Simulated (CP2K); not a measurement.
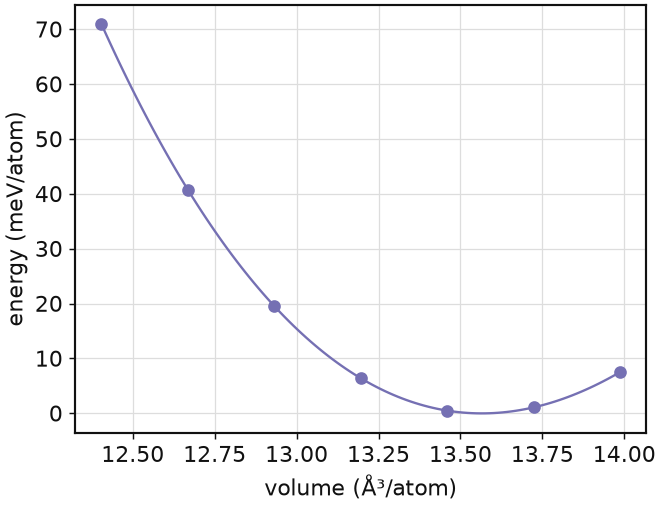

Computed with CP2K 2026.2: DFT in Gaussian orbitals with a plane-wave density, no spin polarisation; energies at scaled volumes of the given cell, shape and fractions fixed, counted from the fit's minimum, third-order Birch-Murnaghan fit. Level: PBE.

```json
{"setting": "k mesh", "value": "9×9×9"}
{"setting": "occupations", "value": "Fermi–Dirac"}
{"setting": "smearing width", "value": "0.05 eV"}
{"setting": "potentials", "value": "GTH PBE with UZH TZVP basis"}
{"setting": "density cutoff", "value": "6123 eV"}
{"setting": "program settings", "value": "ngrids 5, basis sets Rh TZVP-MOLOPT-PBE-GTH-q17, basis sets Al TZVP-MOLOPT-PBE-GTH-q3, cutoff ry 450 Ry, rel cutoff ry 60 Ry"}
```

Cell as given: a = 2.977 Å, b = 2.977 Å, c = 2.977 Å, α = 90.00°, β = 90.00°, γ = 90.00°; 2 atoms.

Caption: Energy against volume for AlRh, space group Pm-3m (No. 221).

A third-order Birch–Murnaghan fit gives V0 = 13.56 Å³/atom, B0 = 194 GPa and B′ = 4.5. The energy is 70.90 meV/atom at volume 12.40 Å³/atom and 7.57 meV/atom at 13.99 Å³/atom; the lowest computed point is at volume 13.46 Å³/atom (0.50 meV/atom), and no other minimum shows.

Cost: the PBE equation of state behind this (2 atoms in its input) took 8.2 min (wall time) on one thread of Arm Neoverse V2. The host was shared, so the time is rough.
